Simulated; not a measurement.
A series of calculations on Ni2Ge

### Relaxation

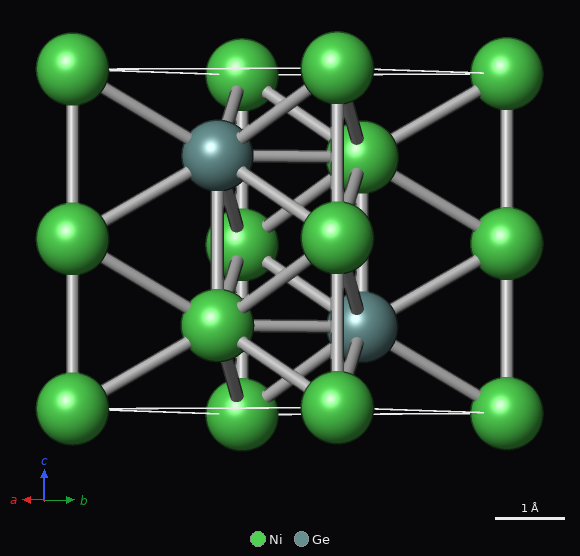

Starting structure of crystalline Ni2Ge (set up in P6_3/mmc). Style: ball-and-stick. Shown: the cell of the calculation, from a free direction.

Case: relaxed at 3 GPa.

Level of theory: DFT r2SCAN, scalar-relativistic, plane waves, PAW.

The input:
```yaml
crystal:
  lattice:
    - [3.9409208854, 0.0, 0.0]
    - [-1.9704604427, 3.4129376011, 0.0]
    - [0.0, 0.0, 4.990245716]
  atoms:
    - { symbol: Ni, position: [0.6666666667, 0.3333333333, 0.25] }
    - { symbol: Ni, position: [0.3333333333, 0.6666666667, 0.75] }
    - { symbol: Ni, position: [0.0, 0.0, 0.0] }
    - { symbol: Ni, position: [0.0, 0.0, 0.5] }
    - { symbol: Ge, position: [0.6666666667, 0.3333333333, 0.75] }
    - { symbol: Ge, position: [0.3333333333, 0.6666666667, 0.25] }
basis:
  ecutwfc: 500
kpoints:
  mp_grid: { grid: [12, 12, 8] }
hamiltonian:
  xc: r2scan
scf:
  occupations: { method: gaussian, width: 0.1 }
output:
  forces: true
  stress: true
  eigenvalues: true
relax:
  adjacent_minimum: "off"
  f_tol: 0.008
  max_steps: 50
  cell: { stress_tol: 0.08, p_target: 3.0 }
```

Run as
```bash
dft run input.yaml --threads 1 --pin off --max-ram 2560MiB --backend cpu --events-out ev --progress --plain --runs-dir out
```

Where does the relaxation end?

Answer. The atoms keep their places relative to the cell (all moves are under 0.005 Å). The drawn cell changes as follows: a = b 3.941 → 3.961 Å (+0.5 %), c 4.990 → 5.007 Å (+0.3 %); the volume changes by +1.3 %. Some distances before and after: Ni1–Ni3 2.595 → 2.607 Å, Ni3–Ge5 2.595 → 2.607 Å, Ni1–Ge6 2.275 → 2.287 Å, Ni3–Ni4 2.495 → 2.503 Å. The space group stays P6_3/mmc (No. 194). Over 2 accepted moves (3 points after the start) the energy falls by 25.5 meV per cell of the calculation. With the target pressure of 3 GPa, the enthalpy E + pV changes by −8.7 meV per cell of the calculation. All forces vanish by symmetry, so only the cell relaxes. Pressure: 6.00 GPa at the start and 3.04 GPa at the end. The SCF was repeated once at an unchanged geometry on a basis and grid sized afresh for the cell, which shifted the energy by 1.0 meV per cell of the calculation at most.

Limits of the set-up: an element that often carries a moment was run without spin polarisation.

### Relaxation

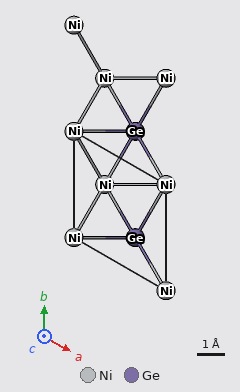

This is the input geometry for a relaxation of solid Ni₂Ge (set up in P6_3/mmc). The picture is a ball-and-stick view of the cell of the calculation, repeated 1 × 2 × 1 with one cell outlined, seen along the c axis.

Case: relaxed at -3 GPa.

Level of theory: DFT r2SCAN, scalar-relativistic, plane waves, PAW.

Input
```yaml
crystal:
  lattice:
    - [4.0159837385, 0.0, 0.0]
    - [-2.0079918692, 3.4779439387, 0.0]
    - [0.0, 0.0, 5.0852950945]
  atoms:
    - { symbol: Ni, position: [0.6666666667, 0.3333333333, 0.25] }
    - { symbol: Ni, position: [0.3333333333, 0.6666666667, 0.75] }
    - { symbol: Ni, position: [0.0, 0.0, 0.0] }
    - { symbol: Ni, position: [0.0, 0.0, 0.5] }
    - { symbol: Ge, position: [0.6666666667, 0.3333333333, 0.75] }
    - { symbol: Ge, position: [0.3333333333, 0.6666666667, 0.25] }
basis:
  ecutwfc: 500
kpoints:
  mp_grid: { grid: [12, 12, 8] }
hamiltonian:
  xc: r2scan
scf:
  occupations: { method: gaussian, width: 0.1 }
output:
  forces: true
  stress: true
  eigenvalues: true
relax:
  adjacent_minimum: "off"
  f_tol: 0.008
  max_steps: 50
  cell: { stress_tol: 0.08, p_target: -3.0 }
```

Command:
```bash
dft run input.yaml --threads 1 --pin off --max-ram 2560MiB --backend cpu --events-out ev --progress --plain --runs-dir out
```

Question: Where does the relaxation end?

Answer: Over 3 accepted moves (4 points after the start) the energy falls by 3.8 meV per atom. With the target pressure of -3 GPa, the enthalpy E + pV changes by −1.1 meV per atom. All forces vanish by symmetry, so only the cell relaxes. Pressure: −5.25 GPa at the start and −3.01 GPa at the end. At 1 point the geometry stayed and the basis and grid were re-selected for the new cell (energy shift of 0.1 meV per atom at most each time). The atoms keep their places relative to the cell (all moves are under 0.005 Å). Cell: a = b 4.016 → 3.996 Å (−0.5 %), c 5.085 → 5.072 Å (−0.3 %). Volume −1.2 %. Near-neighbour distances that change, for instance: Ni3–Ge5 2.644 → 2.633 Å, Ni1–Ni3 2.644 → 2.633 Å, Ni1–Ge6 2.319 → 2.307 Å, Ni1–Ge5 2.543 → 2.536 Å. The space group stays P6_3/mmc (No. 194). The run took 7.6 min on 1 thread of Intel(R) Xeon(R) Processor @ 2.50GHz (Skylake/Cascade Lake), on a shared host, peak memory 0.8 GiB.

Limits of the set-up: an element that often carries a moment was run without spin polarisation.

### Series

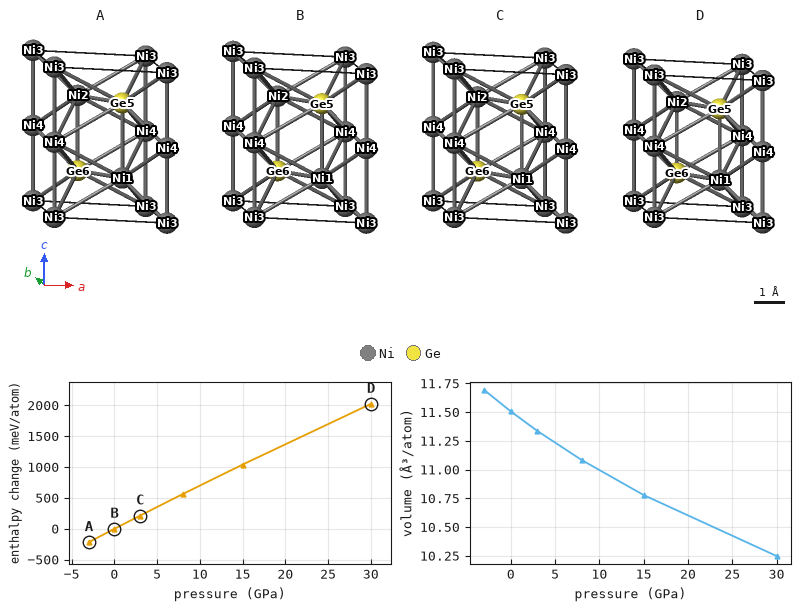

Members of a series of calculations on a crystal of Ni2Ge (set up in P6_3/mmc), marked on the first curve. Style: ball-and-stick. Shown: the cell of the calculation, slightly off an axis.

Computed with DFT r2SCAN, scalar-relativistic, plane waves, PAW. Set-up: plane-wave cutoff 500 eV; k-point mesh 12 × 12 × 8; occupations gaussian; smearing width 0.1 eV; no spin polarisation.

### How does the crystal respond to pressure?

The structure is relaxed at several pressures. A (pressure −3.0 GPa): enthalpy change −217 meV/atom, volume 11.69 Å³ per atom. B (pressure 0.0 GPa): enthalpy change 0.0 meV/atom, volume 11.51 Å³ per atom. C (pressure 3.0 GPa): enthalpy change 214 meV/atom, volume 11.34 Å³ per atom. D (pressure 30.0 GPa): enthalpy change 2024 meV/atom, volume 10.25 Å³ per atom. The rest compares A with D. The volume changes by −12.4 %, with a = b 3.996 → 3.845 Å (−3.8 %), c 5.072 → 4.804 Å (−5.3 %). Near-neighbour distances before and after: Ni–Ni 2.536 → 2.402 Å, Ge–Ni 2.536 → 2.402 Å, Ni–Ni 2.633 → 2.524 Å.

Limits of the set-up: an element that often carries a moment was run without spin polarisation.
